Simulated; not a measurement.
Single-point calculation, with input and output: Pt18Se35N (part 1 of 3)

- system: Pt18Se35N (defect cell, 54 atoms in the cell)
- method: DFT PBE, scalar-relativistic, plane waves, PAW, spin-polarised

The structure derives from an entry of the Crystallography Open Database.

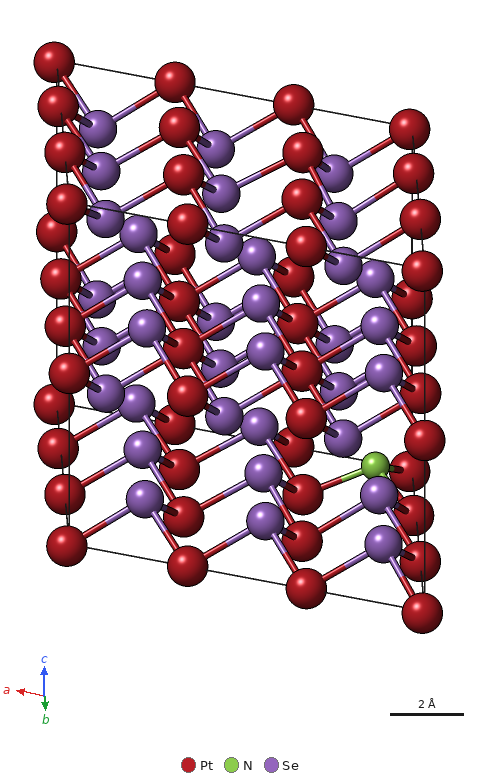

Fig. 1: The input geometry (ball-and-stick view of the cell of the calculation, seen at an oblique angle). An atom can appear more than once, as a periodic image. Near neighbours in the periodic cell (some may lie outside the picture): Pt has 1 N at 2.17 Å and 5 Se at 2.48 to 2.56 Å; Pt has 6 Se at 2.51 to 2.54 Å; N has 3 Pt at 2.17 Å; Se has 3 Pt at 2.48 to 2.56 Å.

Summary:

| quantity | value |
| --- | --- |
| outcome | converged |
| electrons treated | 889 |
| free energy | −417232.9576 eV |
| Fermi energy | 12.991 eV |
| gap on the k-point mesh | none (metallic) |
| net moment of the cell | 0.30 μB |
| integrated absolute moment | 0.37 μB |
| largest force (length of the vector) | 0.052 eV/Å |
| hardware | 8 threads of Arm Neoverse V2, 24 GiB of memory available, shared host |
| wall time | 9.9 min (CPU time 76 min) |
| peak memory | 9 GiB |

Notes:

Spin–orbit coupling is left out, which matters for Pt. The k-point mesh may be coarse for a cell of this size, so the results may not be converged.

The input:
```yaml
crystal:
  lattice:
    - [11.172, 0.0, 0.0]
    - [-5.586, 9.675236, 0.0]
    - [0.0, 0.0, 10.124]
  atoms:
    - { symbol: Pt, position: [0.0073269998, 0.0147259379, -0.0008434858], spin: 0.2 }
    - { symbol: Pt, position: [-0.0001193975, -0.0002273306, 0.4994296068] }
    - { symbol: Pt, position: [0.007330795, 0.3257775531, -0.0008409989], spin: 0.2 }
    - { symbol: Pt, position: [-0.0001173311, 0.3333076316, 0.499438612] }
    - { symbol: Pt, position: [0.0003844556, 0.6667790314, 0.0073983861] }
    - { symbol: Pt, position: [-0.0005192426, 0.6663373653, 0.4991549093] }
    - { symbol: Pt, position: [0.3330456542, 9.3003e-05, 0.0011592009] }
    - { symbol: Pt, position: [0.3330391735, 0.0001356254, 0.4984014739] }
    - { symbol: Pt, position: [0.3184026607, 0.3257741086, -0.0008221282], spin: 0.2 }
    - { symbol: Pt, position: [0.3333990802, 0.3333097804, 0.4994456744] }
    - { symbol: Pt, position: [0.3330390708, 0.6661307072, 0.0011593433] }
    - { symbol: Pt, position: [0.3330431485, 0.6661074346, 0.4984195526] }
    - { symbol: Pt, position: [0.6669953296, 8.41465e-05, 0.0011635206] }
    - { symbol: Pt, position: [0.6670800714, 0.0001421256, 0.4983858589] }
    - { symbol: Pt, position: [0.666346017, 0.3327334018, 0.0073751222] }
    - { symbol: Pt, position: [0.66683864, 0.3337049058, 0.4991517612] }
    - { symbol: Pt, position: [0.6663370717, 0.6667765537, 0.0073900343] }
    - { symbol: Pt, position: [0.6668309579, 0.6663323844, 0.4991533434] }
    - { symbol: "N", position: [0.1110357286, 0.2220960351, 0.0800484254], spin: 0.2 }
    - { symbol: Se, position: [0.1110543279, 0.22212887, 0.6277956416] }
    - { symbol: Se, position: [0.1121478863, 0.5495412198, 0.1310046562] }
    - { symbol: Se, position: [0.1108412447, 0.5556798913, 0.6284205563] }
    - { symbol: Se, position: [0.1121510356, 0.895776821, 0.1309934819] }
    - { symbol: Se, position: [0.1108401082, 0.8883722608, 0.6284040187] }
    - { symbol: Se, position: [0.4373651336, 0.2209657258, 0.1310294621] }
    - { symbol: Se, position: [0.4448215166, 0.2223570293, 0.6284063571] }
    - { symbol: Se, position: [0.4373233342, 0.5495210746, 0.1310089768] }
    - { symbol: Se, position: [0.4448231335, 0.5556812559, 0.6284272262] }
    - { symbol: Se, position: [0.4443469443, 0.8887564922, 0.1303795497] }
    - { symbol: Se, position: [0.4444080608, 0.8888166306, 0.6263707925] }
    - { symbol: Se, position: [0.7835451154, 0.2209594666, 0.1310253135] }
    - { symbol: Se, position: [0.7775205711, 0.222358706, 0.6283983521] }
    - { symbol: Se, position: [0.7776776308, 0.5554194019, 0.1355893992] }
    - { symbol: Se, position: [0.7777248105, 0.555468202, 0.6296297564] }
    - { symbol: Se, position: [0.7835263538, 0.8957396831, 0.1310225462] }
    - { symbol: Se, position: [0.777519997, 0.8883727939, 0.6283898218] }
    - { symbol: Se, position: [0.2214846311, 0.1117180201, 0.3689612295] }
    - { symbol: Se, position: [0.2227657136, 0.1103421396, 0.8670435864] }
    - { symbol: Se, position: [0.2214788205, 0.4429830989, 0.3689701944] }
    - { symbol: Se, position: [0.2227763434, 0.4455873174, 0.8670701555] }
    - { symbol: Se, position: [0.2216146688, 0.7774075832, 0.3692458798] }
    - { symbol: Se, position: [0.22045826, 0.7768132065, 0.874002793] }
    - { symbol: Se, position: [0.5557834644, 0.1115869907, 0.3692358811] }
    - { symbol: Se, position: [0.5562901414, 0.1126317262, 0.8740036963] }
    - { symbol: Se, position: [0.5552008226, 0.4442051153, 0.3702544776] }
    - { symbol: Se, position: [0.5525132107, 0.4428324089, 0.881541813] }
    - { symbol: Se, position: [0.5557867908, 0.7774150677, 0.3692416417] }
    - { symbol: Se, position: [0.5562879122, 0.7768127164, 0.874003488] }
    - { symbol: Se, position: [0.8902243139, 0.1117135483, 0.3689446418] }
    - { symbol: Se, position: [0.8875176, 0.1103473121, 0.8670493069] }
    - { symbol: Se, position: [0.8889881084, 0.4442144947, 0.3702519452] }
    - { symbol: Se, position: [0.8902708802, 0.4428435886, 0.8815334583] }
    - { symbol: Se, position: [0.8889754632, 0.7779696308, 0.3702486254] }
    - { symbol: Se, position: [0.8902540131, 0.7805783593, 0.8815333197] }
magnetization:
  spin_polarized: true
basis:
  ecutwfc: 420
  fft_grid_basis: typed
kpoints:
  mp_grid: { grid: [3, 3, 1] }
hamiltonian:
  xc: pbe
  pseudopotentials: { kind: paw }
scf:
  occupations: { method: gaussian, width: 0.05 }
output:
  forces: true
  stress: false
  eigenvalues: true
  bader: true
  write_density: true
  volumetric_format: npy
  populations: true
```

Run as:
```bash
dft run input.yaml --threads 8 --pin off --max-ram 16384MiB --backend cpu --events-out ev --progress --plain --runs-dir out
```

Output:
```
Engine: dft, aarch64-unknown-linux-gnu
Pseudopotentials: kind: paw
Pseudopotential: Pt, paw, valence charge 18, recommended cutoff 420 eV (normal), Pt.paw
Pseudopotential: N, paw, valence charge 5, recommended cutoff 420 eV (normal), N.paw
Pseudopotential: Se, paw, valence charge 16, recommended cutoff 420 eV (normal), Se.paw
Functional definition: PBE
  parameter kappa = 0.804
  parameter beta = 0.06672455060314922
  exchange = pbe_x(kappa = kappa, mu = beta*pi^2/3)
  correlation = pbe_c(beta = beta)
Crystal: 54 atoms, lattice volume = 1094.321 Å³
Basis set: ecut = 420 eV, 21339 PW (Γ), exchange–correlation on 150×150×144 points (8 copies of the dense FFT grid, shifted against one another)
Bands: 534, of which v1, the nominal top of the filled ones, is band 445 counted from 1 (444 counted from 0)
Symmetry: 1 space group operations
Space group: P1 (ITA 1), of the structure as read, at distance tolerance 1.0e-4 Å
Magnetic group: BNS 1.1 (UNI 1), of the structure as read, at distance tolerance 1.0e-4 Å
k-points: 5 of 9 (time reversal used)
Non-local potential: Pt, projectors of the file, l = 0: 3, l = 1: 2, l = 2: 2, l = 3: 1
Non-local potential: N, projectors of the file, l = 0: 2, l = 1: 2, l = 2: 1
Non-local potential: Se, projectors of the file, l = 0: 2, l = 1: 2, l = 2: 3, l = 3: 1
PAW form: soft (Blöchl's): semilocal exchange-correlation on the pseudo side does not see the compensation charge
PAW one-centre angular grid: Pt, 590 points (default); XC on 64 Gauss nodes
PAW one-centre angular grid: N, 110 points (default); XC on 64 Gauss nodes
PAW one-centre angular grid: Se, 590 points (default); XC on 64 Gauss nodes
Initial density: superposition of atomic densities (chi_scale 0.1, normalization cell, long waves kept (reshape's long-wave potential 0.18 eV rms))
Starting moments: Σ|m| = 0.8 μB on 4 of 54 sites
Initial wavefunctions: pseudopotential atomic-orbital guess
Functional: x = pbe(κ = 0.804, μ = 0.2195149727645171), c = pbe(β = 0.06672455060314922)
SCF iter   1: F=—  HF=-417242.951614 eV  |F-HF|=—  |Δ(HF+E_count)|=         —  Δρ=3.91e-2 (↑3.91e-2 ↓3.87e-2)  dr2=6.92e1  dr2_m=8.77e-2  M=0.766 μB ∫|m|=0.819 μB  β_m=0.30  ethr=3.10e-3  ⟨swp⟩=5.0  Hψ=17053  notcnv=0  defer=185
Mixer restart at iter 1: flushing history
preconditioner: auto → Resta (q_TF=auto, 2.635 Å⁻¹)  ε∞=6.1  [insulator: Δε(μ)=0.102 eV  Ē_g=9.880 eV  σ=0.050 eV  W_gap=0.80  n_scr=332 (ndim 8)  ℏωp=22.3 eV  f_vac=0.020  D(μ)=5.25/eV (n_scr^D=20)  ε∞_Penn≈6.1]
spin=Collinear: Resta preconditioning applied to the charge; magnetization (m = ρ↑ − ρ↓) channel mixes plain (no charge-response kernel on spin).
SCF iter   2: F=—  HF=-417233.287502 eV  |F-HF|=—  |Δ(HF+E_count)|=    9.66e0  Δρ=1.97e-2 (↑1.97e-2 ↓1.91e-2)  dr2=1.02e1  dr2_m=3.15e-2  M=0.711 μB ∫|m|=0.754 μB  β_m=0.38  ethr=3.10e-3  ⟨swp⟩=2.0  Hψ=7496  notcnv=0  defer=840
SCF iter   3: F=—  HF=-417232.577176 eV  |F-HF|=—  |Δ(HF+E_count)|=   7.10e-1  Δρ=8.85e-3 (↑8.84e-3 ↓8.85e-3)  dr2=1.46e0  dr2_m=1.23e-2  M=0.352 μB ∫|m|=0.424 μB  β_m=0.64  ethr=1.15e-3  ⟨swp⟩=2.0  Hψ=6779  notcnv=0  defer=840
SCF iter   4: F=—  HF=-417232.961867 eV  |F-HF|=—  |Δ(HF+E_count)|=   3.85e-1  Δρ=2.24e-3 (↑2.23e-3 ↓2.24e-3)  dr2=2.14e-1  dr2_m=1.27e-3  M=0.220 μB ∫|m|=0.287 μB  β_m=0.70  ethr=1.64e-4  ⟨swp⟩=2.8  Hψ=8246  notcnv=0  defer=796
SCF iter   5: F=—  HF=-417232.941376 eV  |F-HF|=—  |Δ(HF+E_count)|=   2.05e-2  Δρ=7.82e-4 (↑7.82e-4 ↓7.27e-4)  dr2=3.28e-2  dr2_m=8.52e-5  M=0.203 μB ∫|m|=0.259 μB  β_m=0.76  ethr=2.40e-5  ⟨swp⟩=2.0  Hψ=7203  notcnv=0  defer=796
SCF iter   6: F=—  HF=-417232.952306 eV  |F-HF|=—  |Δ(HF+E_count)|=   1.09e-2  Δρ=4.35e-4 (↑4.20e-4 ↓4.35e-4)  dr2=1.59e-2  dr2_m=2.50e-5  M=0.216 μB ∫|m|=0.268 μB  β_m=0.80  ethr=3.69e-6  ⟨swp⟩=2.0  Hψ=9167  notcnv=0  defer=796
SCF iter   7: F=—  HF=-417232.957116 eV  |F-HF|=—  |Δ(HF+E_count)|=   4.81e-3  Δρ=1.72e-4 (↑1.59e-4 ↓1.72e-4)  dr2=2.00e-3  dr2_m=7.43e-6  M=0.220 μB ∫|m|=0.271 μB  β_m=0.83  ethr=1.79e-6  ⟨swp⟩=2.0  Hψ=8940  notcnv=0  defer=796
SCF iter   8: F=—  HF=-417232.957509 eV  |F-HF|=—  |Δ(HF+E_count)|=   3.93e-4  Δρ=9.74e-5 (↑9.74e-5 ↓9.39e-5)  dr2=6.25e-4  dr2_m=2.63e-6  M=0.220 μB ∫|m|=0.272 μB  β_m=0.76  ethr=2.25e-7  ⟨swp⟩=2.0  Hψ=9430  notcnv=0  defer=796
SCF iter   9: F=—  HF=-417232.957554 eV  |F-HF|=—  |Δ(HF+E_count)|=   4.48e-5  Δρ=3.39e-5 (↑3.39e-5 ↓2.62e-5)  dr2=4.91e-5  dr2_m=8.53e-7  M=0.221 μB ∫|m|=0.273 μB  β_m=0.83  ethr=7.03e-8  ⟨swp⟩=2.0  Hψ=9457  notcnv=0  defer=796
SCF iter  10: F=—  HF=-417232.957609 eV  |F-HF|=—  |Δ(HF+E_count)|=   5.44e-5  Δρ=1.96e-5 (↑1.96e-5 ↓1.85e-5)  dr2=2.05e-5  dr2_m=9.81e-7  M=0.224 μB ∫|m|=0.276 μB  β_m=0.76  ethr=5.52e-9  ⟨swp⟩=2.0  Hψ=9012  notcnv=0  defer=796
SCF iter  11: F=—  HF=-417232.957615 eV  |F-HF|=—  |Δ(HF+E_count)|=   6.39e-6  Δρ=1.34e-5 (↑1.34e-5 ↓1.30e-5)  dr2=2.38e-6  dr2_m=1.44e-6  M=0.226 μB ∫|m|=0.279 μB  β_m=0.84  ethr=2.31e-9  ⟨swp⟩=2.0  Hψ=9020  notcnv=0  defer=796
SCF iter  12: F=—  HF=-417232.957617 eV  |F-HF|=—  |Δ(HF+E_count)|=   1.69e-6  Δρ=1.15e-5 (↑1.15e-5 ↓1.13e-5)  dr2=8.48e-7  dr2_m=1.25e-6  M=0.228 μB ∫|m|=0.281 μB  β_m=0.92  ethr=2.68e-10  ⟨swp⟩=2.0  Hψ=9070  notcnv=0  defer=796
SCF iter  13: F=—  HF=-417232.957617 eV  |F-HF|=—  |Δ(HF+E_count)|=   7.15e-7  Δρ=1.23e-5 (↑1.07e-5 ↓1.23e-5)  dr2=6.78e-7  dr2_m=1.29e-6  M=0.230 μB ∫|m|=0.284 μB  β_m=0.96  ethr=9.54e-11  ⟨swp⟩=2.3  Hψ=9073  notcnv=0  defer=796
SCF iter  14: F=—  HF=-417232.957618 eV  |F-HF|=—  |Δ(HF+E_count)|=   8.40e-7  Δρ=1.22e-5 (↑1.08e-5 ↓1.22e-5)  dr2=3.66e-7  dr2_m=1.28e-6  M=0.233 μB ∫|m|=0.288 μB  β_m=0.98  ethr=7.63e-11  ⟨swp⟩=3.0  Hψ=9116  notcnv=0  defer=796
SCF iter  15: F=—  HF=-417232.957620 eV  |F-HF|=—  |Δ(HF+E_count)|=   2.04e-6  Δρ=1.22e-5 (↑9.95e-6 ↓1.22e-5)  dr2=4.43e-7  dr2_m=1.19e-6  M=0.241 μB ∫|m|=0.297 μB  β_m=0.99  ethr=4.12e-11  ⟨swp⟩=3.2  Hψ=11577  notcnv=0  defer=796
SCF iter  16: F=—  HF=-417232.957623 eV  |F-HF|=—  |Δ(HF+E_count)|=   2.55e-6  Δρ=1.04e-5 (↑9.46e-6 ↓1.04e-5)  dr2=2.47e-7  dr2_m=9.56e-7  M=0.251 μB ∫|m|=0.310 μB  β_m=0.89  ethr=4.12e-11  ⟨swp⟩=3.7  Hψ=11607  notcnv=0  defer=796
SCF iter  17: F=—  HF=-417232.957627 eV  |F-HF|=—  |Δ(HF+E_count)|=   3.79e-6  Δρ=8.60e-6 (↑7.31e-6 ↓8.60e-6)  dr2=3.38e-7  dr2_m=5.97e-7  M=0.269 μB ∫|m|=0.332 μB  β_m=0.15  ethr=2.78e-11  ⟨swp⟩=4.0  Hψ=11925  notcnv=0  defer=796
SCF iter  18: F=—  HF=-417232.957628 eV  |F-HF|=—  |Δ(HF+E_count)|=   1.43e-6  Δρ=6.59e-6 (↑6.34e-6 ↓6.59e-6)  dr2=1.29e-7  dr2_m=3.89e-7  M=0.278 μB ∫|m|=0.343 μB  β_m=0.90  ethr=2.78e-11  ⟨swp⟩=4.0  Hψ=11612  notcnv=0  defer=796
SCF iter  19: F=—  HF=-417232.957630 eV  |F-HF|=—  |Δ(HF+E_count)|=   2.07e-6  Δρ=2.73e-6 (↑2.73e-6 ↓1.98e-6)  dr2=1.40e-7  dr2_m=3.95e-8  M=0.316 μB ∫|m|=0.389 μB  β_m=0.95  ethr=1.45e-11  ⟨swp⟩=4.7  Hψ=15969  notcnv=0  defer=796
SCF iter  20: F=—  HF=-417232.957630 eV  |F-HF|=—  |Δ(HF+E_count)|=   1.81e-7  Δρ=2.02e-6 (↑2.02e-6 ↓1.23e-6)  dr2=1.29e-7  dr2_m=9.14e-9  M=0.302 μB ∫|m|=0.372 μB  β_m=0.74  ethr=1.45e-11  ⟨swp⟩=4.0  Hψ=12156  notcnv=0  defer=796
SCF iter  21: F=—  HF=-417232.957630 eV  |F-HF|=—  |Δ(HF+E_count)|=   4.05e-8  Δρ=1.15e-6 (↑1.15e-6 ↓6.62e-7)  dr2=3.94e-8  dr2_m=3.29e-9  M=0.303 μB ∫|m|=0.374 μB  β_m=0.85  ethr=1.45e-11  ⟨swp⟩=3.0  Hψ=8466  notcnv=0  defer=796
SCF iter  22: F=-417232.957630 eV  HF=-417232.957630 eV  |F-HF|=2.65e-8  |Δ(HF+E_count)|=   1.94e-8  Δρ=7.20e-7 (↑7.20e-7 ↓5.45e-7)  dr2=2.98e-8  dr2_m=2.02e-10  M=0.304 μB ∫|m|=0.375 μB  ethr=4.44e-12  ⟨swp⟩=8.6  Hψ=26296  notcnv=0
SCF 1 converged in 22 iterations: F = -417232.957630 eV  dr2 = 2.98e-8
  greatest PAW one-centre occupation: 1.000 electrons in one spin orbital (limit 2), on the Pt atom at site 8 (counted from 0), in its partial waves of l = 0
```

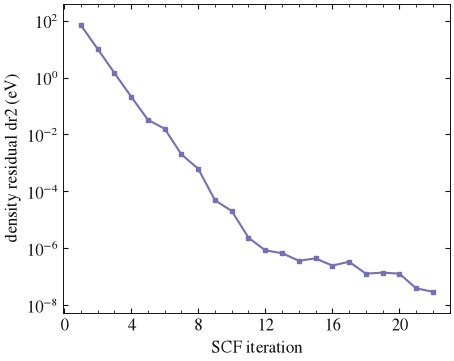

Fig. 2: Convergence of the self-consistent field: density residual dr2 against the SCF iteration. The residual falls almost steadily, with no more than small rises.

```
SCF converged after 22 iterations
Magnetization: 0.3044 μB (444.6522 up, 444.3478 down)
Absolute magnetization: 0.3698 μB (∫|ρ↑−ρ↓|, with the PAW one-centre terms)
Spin contamination: 0.0147 ħ² per cell (⟨S²⟩ above its minimum at these occupations)
Per-site moments (μB) at R_I (Å): [(-0.00020937282217225518, 0.8939111604901634), (5.283888983648764e-5, 1.0366574565322284), (-0.00021606613975086274, 0.8939676507305815), (5.276717195143339e-5, 1.0366642979793788), (-4.6813581028970705e-5, 1.036860688910462), (0.00027661987776959754, 1.03714787787076), (-0.00019499494055208582, 1.0353755202889845), (4.94774931428151e-5, 1.0370580296102108), (-0.00020686636039174384, 0.8938657444359344), (5.241055294161375e-5, 1.0366752298073576), (-0.00019578818108732964, 1.0353895859876359), (5.077862864297083e-5, 1.0370920346552377), (-0.00019474852554895926, 1.0353598865446731), (4.919967591087723e-5, 1.0370373472765124), (-4.686658409224449e-5, 1.036794937664732), (0.000275218287181596, 1.037187258439663), (-4.6673165586616635e-5, 1.0367992102847672), (0.0002754264731784533, 1.0371539729295758), (0.10962297160817992, 0.8938657444359344), (0.0018473132590146333, 1.036705658591258), (0.004363942959656844, 1.0353895859876359), (0.003802832273710579, 1.0375751845952268), (0.004364150456747847, 1.0353755202889845), (0.003803312168553322, 1.037596916323026), (0.004365842448926837, 1.0353780366786247), (0.003800821969087494, 1.037548231691669), (0.004364288354942788, 1.0354106213766692), (0.003801822519299559, 1.0375585398704477), (0.001423496080241249, 1.0395478308793924), (0.0031171341608620226, 1.0370373472765124), (0.004364222418635639, 1.0353677411446398), (0.003801138990015719, 1.037568309399906), (0.0033763922478374573, 1.0375791382683157), (0.002912604414475016, 1.0393195683537377), (0.004363773555726644, 1.0353598865446731), (0.003803575870171879, 1.0375881980840103), (0.002603976031989404, 1.0387954502021612), (0.0036544686799992437, 1.0231353992430174), (0.0026039167622180824, 1.0387753435640275), (0.0036538545102641788, 1.0231000376015522), (0.004010292081778872, 1.0393690743946653), (0.0014138776055350136, 1.0372943278035143), (0.004011408451938055, 1.039329565486365), (0.001411174194628304, 1.0372269371136928), (0.004417340731214813, 1.0366752298073576), (0.004293944755032898, 1.0368017213372356), (0.00401115008361839, 1.0393508661748414), (0.0014126370977209143, 1.0372431077997697), (0.0026034082745497733, 1.0388154994540293), (0.0036523560079500736, 1.023093590710454), (0.004416945738917495, 1.0366642979793788), (0.0042915381173914535, 1.036794937664732), (0.004415612493056023, 1.0366574565322284), (0.00429146472943345, 1.0367992102847672)]
Free energy (F): -417232.957630 eV
Harris-Foulkes:  -417232.957630 eV  (|F-HF|=2.65e-8)
Internal energy: -417232.937182 eV  (E = F + TS)
E sigma→0 (E₀):  -417232.947406 eV
Entropy (-TS):   -0.020448 eV (-0.379 meV/atom)
Fermi energy:    12.990654 eV
--- Per-component energies (eV) ---
  E_band       = -17071.633472
  E_kinetic    = 15743.975083
  E_local      = -119731.374810  (includes V_loc(G=0)·N_el)
  E_nonlocal   = -17184.374060
  E_hartree    = 55334.751980
  E_xc         = -8424.129353
  E_vxc        = -8971.317039  (∫ρ·V_xc dr)
  E_paw        = -237217.708788  (= ΣΔE_a)
  E_vpaw       = 2401.969435  (= ΣTr[D̂ρ^β])
  E_aug_tail   = -0.017180  (compensation charges beyond the density's cutoff)
  E_ewald      = -105754.060054
  E_smearing   = -0.020448  (= −TS)
  E_closure    = -0.000000  (closes the sum)
  Σ components = -417232.957630   (vs F -417232.957630, Δ=0.00e0)
```
